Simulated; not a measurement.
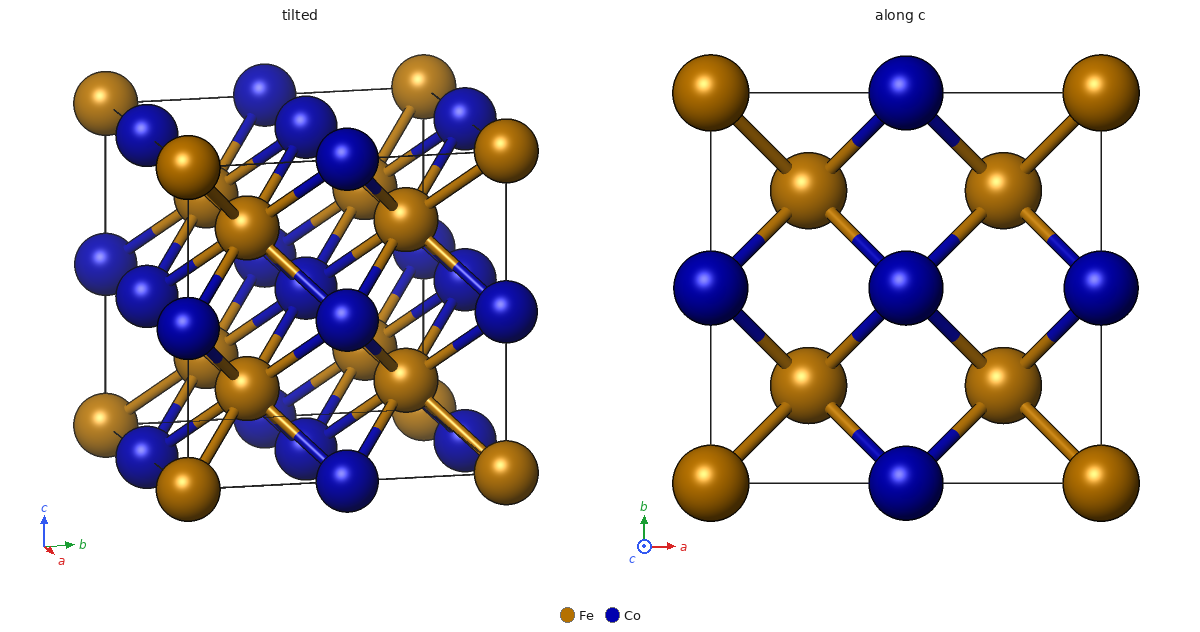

Crystal structure, ball-and-stick style, seen slightly off an axis and along the c axis. The edges of the conventional unit cell are marked.

The box has a = 5.673 Å, b = 5.673 Å, c = 5.673 Å, α = 90.00°, β = 90.00°, γ = 90.00°.

Which compound is drawn?

Fe₉Co₇. The cell holds 9 Fe, 7 Co, counting shared atoms by their share.

What is Co bonded to?

Eight Fe in a cubic arrangement at about 2.5 Å. Some metal-metal contacts may not be counted.

Describe the bonded network.

The bonds build a three-dimensional framework.

Provenance: a structure listed in the Materials Project. Earlier steps of the study may have refined or changed the cell and positions. It was run through an electronic-structure code as a DFT input.

Time and hardware: the PBE single point behind this (16 atoms in its input) took 50 s (wall time) on one thread of Intel Xeon 6975P-C (Granite Rapids), with a peak memory of 0.97 GiB. The host was shared with other jobs. The program was a development build.
